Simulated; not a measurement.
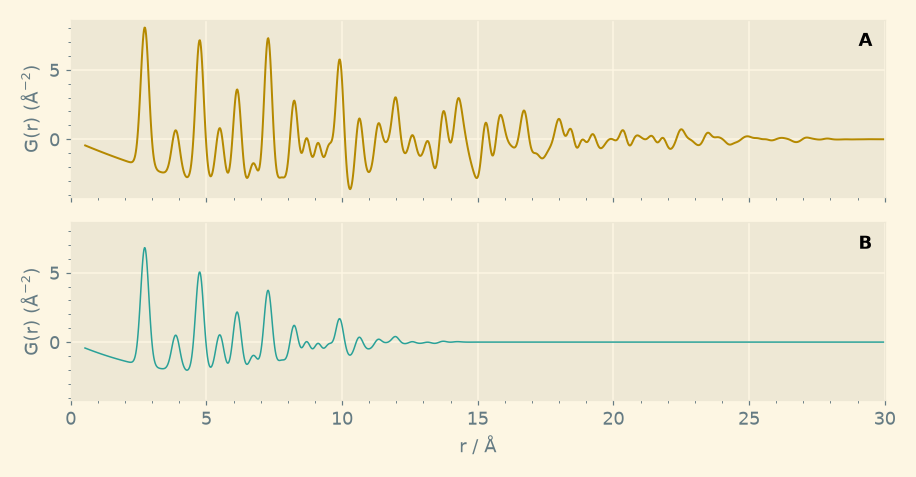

The curve is a calculated X-ray PDF: distances of the static structure, each pair weighted by the product of the atomic numbers (X-ray weights at Q = 0), broadened by Gaussians with σ = 0.15 Å, for spherical particles of Ir with the bulk structure: the bulk G(r) is multiplied by the envelope of a sphere of diameter D, 1 − 3r/2D + r³/2D³, with no surface relaxation. The number density is 0.0681 atoms per Å³. Basis of the simulation: the geometry relaxed with DFT, RPBE, plane waves (420 eV) with PAW, scalar-relativistic.

> The diameters are 15 and 30 Å. Which curve belongs to which?

curve A: 30 Å; curve B: 15 Å. The smaller the particle, the sooner the oscillations die out.

A run of the RPBE relaxation behind this took 5 s of wall time on 4 threads (processor not recorded). The program was a development build.
